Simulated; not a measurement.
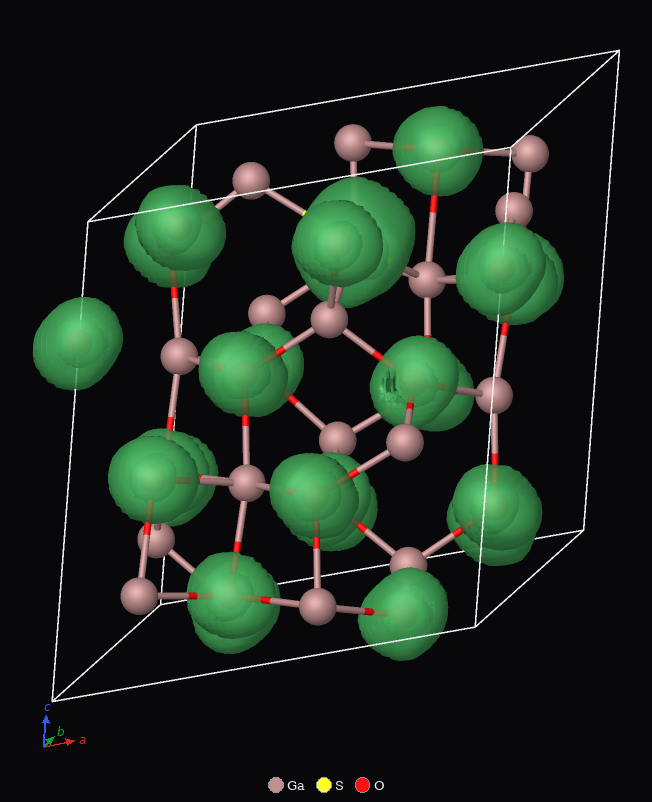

The picture shows: Ga$_{16}$SO$_{23}$ (cell with a defect). Isosurface of the ELF at 0.75 (green), seen slightly off an axis. Only the valence region is drawn (cores and ρ < 0.01 e/Å³ removed). Sticks mark near contacts.

All numbers below come from DFT PBE, scalar-relativistic, plane waves, PAW.

In a PAW calculation such maps are meaningful between the atoms, not at the nuclei.

Q: Where are the electrons localised?

A: The ELF exceeds this value in one region on S in which the atom's valence shell and bonds are merged and 23 regions wrapped around O (the valence shell of each), counted in one cell of 40 atoms. Any copies at cell faces, edges or corners count once.

Values along some short contacts:
Ga–O (1.83 Å): the ELF peaks at about 0.80 in the valence shell of O, 0.6 Å from its nucleus, and is about 0.40 at the midpoint. Ga–S (2.17 Å): the ELF peaks at about 0.90 in the valence shell of S, 0.8 Å from its nucleus, and is about 0.70 at the midpoint.

Timing: the PBE relaxation behind this (40 atoms in its input) took 1.7 min of wall time on 8 threads of Arm Neoverse V1, with a peak memory of 2.1 GiB. The host was shared with other jobs. The program was a development build.
